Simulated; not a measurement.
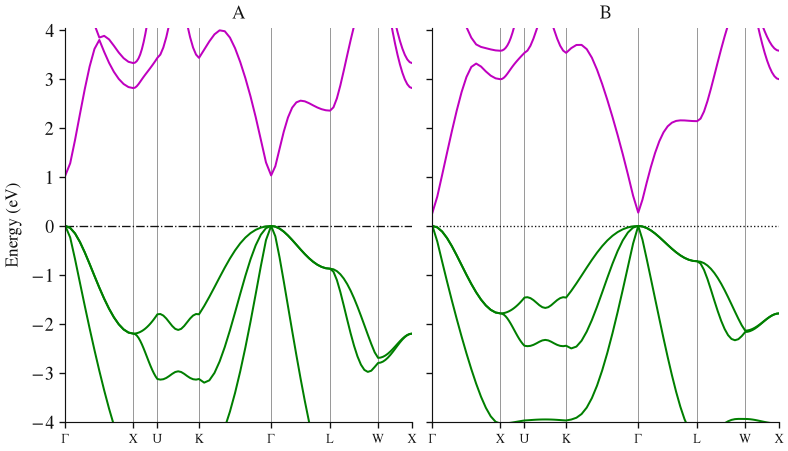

Band structures of two compounds with space group F-43m and 2 atoms in the cell that differ in one element, each in its own cell. Zero is the valence-band top, or the Fermi level for a metal. Computed with an electronic-structure code: DFT, LDA, all-electron LAPW, scalar-relativistic, no spin polarisation.

Which panel is which compound? They are ZnSe and CdSe.

Answer. A is ZnSe; B is CdSe. Gaps along the path: ZnSe 1.03 eV (direct), at 22.8 Å³ per atom; CdSe 0.27 eV (direct), at 28.9 Å³ per atom. Going from Zn to the heavier Cd narrows the gap by 0.76 eV.

Timing: of two timed runs behind this, the shorter took 16 s of wall time and the longer 41 s, on one thread of Arm Neoverse V1 or Intel Xeon 6975P-C (Granite Rapids). Shared hosts; development build.
